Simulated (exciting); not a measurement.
## Energy of Os along an even scaling of the cell

System: Os (P6₃/mmc, 2 atoms in the cell).
Method: Kohn-Sham DFT of a periodic cell, PBE, all-electron LAPW+lo, shipped species files, no spin polarisation (exciting sodium).

The 7 runs differ only in the geometry, by an even scaling of the cell at fixed fractional positions. The structure derives from an entry of the Crystallography Open Database.

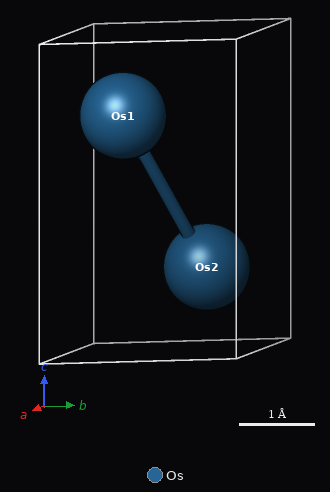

Figure 1. The structure of run 4 (ball-and-stick view of the cell of the calculation, seen slightly off an axis; atoms are numbered from 1 in the order of the input). An atom can appear more than once, as a periodic image.

**Input of run 4**
```
<input>
  <title>Os</title>
  <structure speciespath="./" tshift="false">
    <crystal scale="1">
      <basevect>5.166700197339 0.000000000000 0.000000000000</basevect>
      <basevect>-2.583350098670 4.474493624658 0.000000000000</basevect>
      <basevect>0.000000000000 0.000000000000 8.163049940546</basevect>
    </crystal>
    <species speciesfile="Os.xml" rmt="2.3">
      <atom coord="0.666666666700 0.333333333300 0.750000000000"/>
      <atom coord="0.333333333300 0.666666666700 0.250000000000"/>
    </species>
  </structure>
  <groundstate do="fromscratch" ngridk="11 11 6" rgkmax="9" gmaxvr="14" lmaxapw="10" lmaxmat="10" lmaxvr="8" xctype="GGA_PBE" stype="Fermi Dirac" swidth="0.00183747" nempty="18" ValenceRelativity="iora*" epsengy="1e-05" epspot="1e-05" maxscl="60" tforce="true" outputlevel="normal"/>
  <properties>
    <chargedensityplot>
      <plot3d>
        <box grid="14 14 22">
          <origin coord="0 0 0"/>
          <point coord="1 0 0"/>
          <point coord="0 1 0"/>
          <point coord="0 0 1"/>
        </box>
      </plot3d>
    </chargedensityplot>
    <elfplot>
      <plot3d>
        <box grid="14 14 22">
          <origin coord="0 0 0"/>
          <point coord="1 0 0"/>
          <point coord="0 1 0"/>
          <point coord="0 0 1"/>
        </box>
      </plot3d>
    </elfplot>
    <exccplot>
      <plot3d>
        <box grid="14 14 22">
          <origin coord="0 0 0"/>
          <point coord="1 0 0"/>
          <point coord="0 1 0"/>
          <point coord="0 0 1"/>
        </box>
      </plot3d>
    </exccplot>
  </properties>
</input>
```

Command:
```bash
OMP_NUM_THREADS=1 exciting_smp
```

Run 5 has the same physical settings and fractional positions; its lattice vectors (Å) are:
```
   2.752207    0.000000    0.000000
  -1.376104    2.383481    0.000000
   0.000000    0.000000    4.348308
```

**Results, with one run withheld**

```tsv
run	volume per atom (Å³)	free energy per atom, from the lowest run given (meV)
1	13.143	135.55
2	13.423	73.57
3	13.703	30.90
4	13.982	5.53
5	14.262	?
6	14.542	0.00
7	14.821	16.34
```

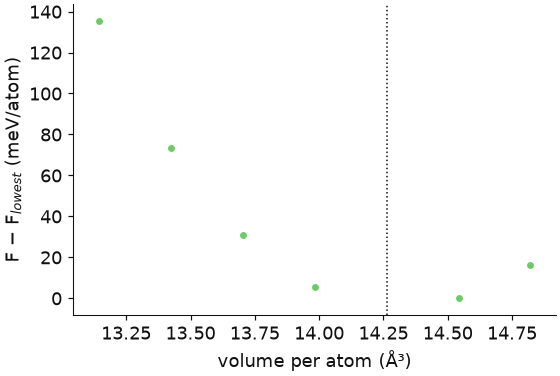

Figure 2. Free energy per atom of the runs given; the dotted line marks run 5.

What should run 5 give?

A cubic polynomial in V^(−2/3) (the Birch–Murnaghan form), fitted to the 6 runs given, misses them by at most 0.10 meV per atom. With x = V^(−2/3) − 0.17285 Å⁻², it reads F = 10.192 + 9074 x + 1.4164e+06 x² + 2.6313e+06 x³ (meV per atom). At run 5 it gives −4.18 meV per atom, and the run itself gives −3.97. The fit has its minimum at 14.315 Å³ per atom, where V d²F/dV² gives 398 GPa. Cell shape and fractional positions are held, so this is the stiffness under even scaling; the relaxed bulk modulus wasn't computed.

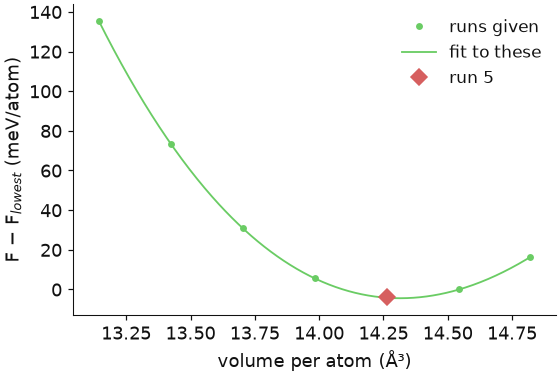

Figure 3. The fit and the withheld run.

**Some lines of the output (run 5)**
```
[...]
 DOS at Fermi energy (states/Ha/cell)       :        42.62850081
 Absolute change in total energy   (target) :  0.108319E-03  ( 0.100000E-04)
 Total energy                               :    -34563.94194680
 DOS at Fermi energy (states/Ha/cell)       :        42.62845855
 Absolute change in total energy   (target) :  0.554565E-04  ( 0.100000E-04)
 Total energy                               :    -34563.94195410
 Fermi energy                               :         0.60164825
 DOS at Fermi energy (states/Ha/cell)       :        42.62847005
 Absolute change in total energy   (target) :  0.730382E-05  ( 0.100000E-04)
 Total energy                               :    -34563.94195650
 DOS at Fermi energy (states/Ha/cell)       :        42.62847092
 Absolute change in total energy   (target) :  0.239560E-05  ( 0.100000E-04)
 Total energy                               :    -34563.94195616
 DOS at Fermi energy (states/Ha/cell)       :        42.62846855
```

Notes: Spin–orbit coupling is left out, which matters for Os.

Wall times with 2 atoms in the input: PBE equation of state (6 runs), 99 s to 1.9 min each; PBE single point, 3.2 min. They ran on one thread of Arm Neoverse V2. This isn't a like-for-like benchmark. The hosts were shared with other jobs, which can slow a run.
